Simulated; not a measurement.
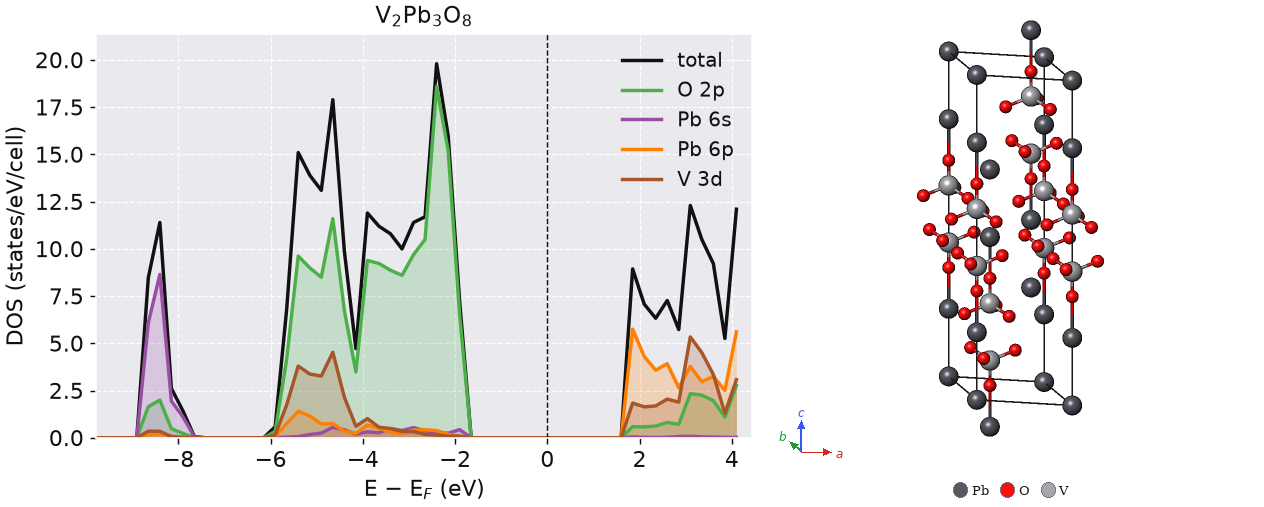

Density of states of V$_{2}$Pb$_{3}$O$_{8}$, space group R-3m (No. 166), 13 atoms in the cell, a database entry, rescaled, beside the structure. Level of theory: DFT with r2SCAN, PAW plane waves, no spin polarisation, 5×5×5 k mesh, 500 eV cutoff. Energies are counted from the Fermi level. The partial curves are projected on Löwdin-orthogonalised atomic shells.

There is a gap; over the k points computed it is 3.57 eV. By projected weight, the top eV of the valence band is O 2p almost alone; the bottom eV of the conduction band is Pb 6p (60 %) and V 3d (25 %). The upper group of valence states starts about 4.1 eV under the valence-band top (which lies at −1.8 eV on this axis), with a gap beneath it; it holds about 48 electrons a cell.

The atoms aren't at rest in this cell (largest force 6.5 eV/Å), so the relaxed material can differ. Spin-orbit coupling is left out, which matters for Pb.

Cost: the run behind this (13 atoms in its input) took 2 min (wall time) on one thread (processor not recorded). The program was a development build.
